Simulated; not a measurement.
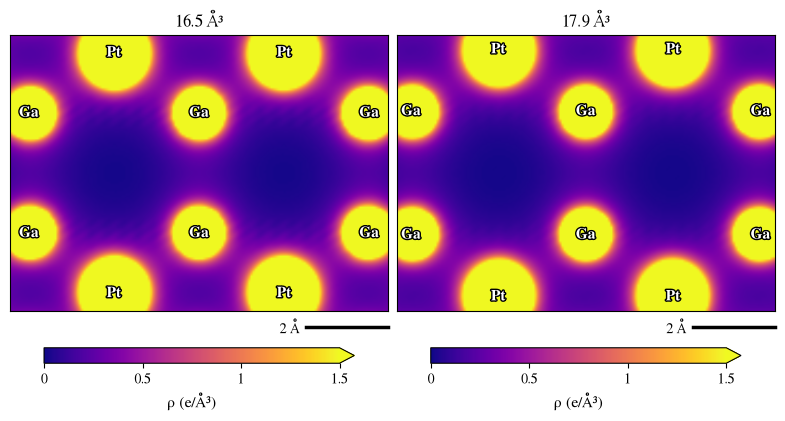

Ga2Pt. The valence pseudo-density of cells scaled evenly to different volumes (given per atom above each panel), on the (011̄) plane of each (indices in the axes of the cell below), at one length scale and on one colour scale.

The calculation used Kohn-Sham DFT of a periodic cell, PBEsol, built-in PAW.

In a PAW calculation such maps are meaningful between the atoms, not at the nuclei.

The largest cell:

```xyz
3
Lattice="0.0000 2.9944 2.9944 2.9944 0.0000 2.9944 2.9944 2.9944 0.0000" Properties=species:S:1:pos:R:3 pbc="T T T"
Pt    0.0000    0.0000    0.0000
Ga    4.4916    4.4916    4.4916
Ga    1.4972    1.4972    1.4972
```

| volume (Å³/atom) | Ga–Pt contact in the plane (Å) | ρ at its midpoint (e/Å³) | pressure (GPa) | 
| --- | --- | --- | --- |
| 16.52 | 2.525 | 0.474 | 6.8 | 
| 17.56 | 2.576 | ? | ? | 
| 17.90 | 2.593 | 0.420 | −4.1 | 

Q: Estimate the missing row, and compare with the calculation.

A: Over the known rows ln ρ falls by 1.78 per Å of Ga–Pt distance (the line through the two), which gives 0.433 e/Å³ at 2.576 Å; the calculation gives 0.433 e/Å³. For the pressure, a straight line in volume between the neighbouring rows gives −1.4 GPa; the calculation gives −1.9, lower because pressure rises ever faster on compression.

Run times: 3 timed runs behind this (PBEsol single point; inputs of 3 atoms) needed 1.4 to 2.4 s of wall time each, on 2 threads of Arm Neoverse V2. Launch command: `dft run input.yaml --threads 2 --pin off --max-ram 5632MiB --backend cpu --events-out ev --progress --plain --runs-dir out`. The hosts were shared with other jobs. The program was a development build.
